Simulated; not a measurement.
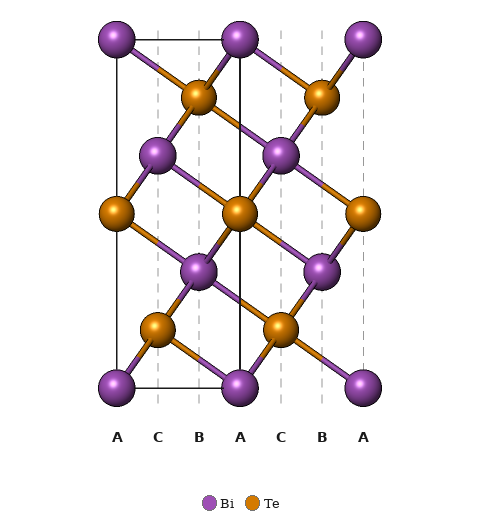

Projection along an edge of the hexagonal mesh, stacking direction [111] upwards. The dashed lines mark the three columns A (0, 0), B (1/3, 2/3) and C (2/3, 1/3). The box is the hexagonal cell of the face-centred cubic lattice. The sequence starts with the first layer at or above the cell's origin.

System BiTe; source of the atomic positions: a calculation's input that goes back to an entry of the Crystallography Open Database (an earlier step may have relaxed or displaced it).

List the layers of one repeat.

Answer. Bi(A) – Te(C) – Bi(B) – Te(A) – Bi(C) – Te(B) (six layers in 11.21 Å).

How are the Te layers alone stacked?

Answer. Te layers alone: CAB, the cubic close-packed type.

Which positions between or in the Te layers do the other atoms fill?

Answer. Bi: three octahedral sites, counted in one hexagonal cell.

Heights of the layers:

```csv
layer,atoms (column),height (Å),to next (Å)
1,Bi(A),0.00,1.87
2,Te(C),1.87,1.87
3,Bi(B),3.74,1.87
4,Te(A),5.60,1.87
5,Bi(C),7.47,1.87
6,Te(B),9.34,1.87
```

A run of the PBEsol single point behind this (2 atoms in its input) took 8.7 s (wall time) on one thread of Intel Xeon Platinum 8259CL (Skylake/Cascade Lake), with a peak memory of 0.47 GiB. The host was shared with other jobs. The program was a development build.
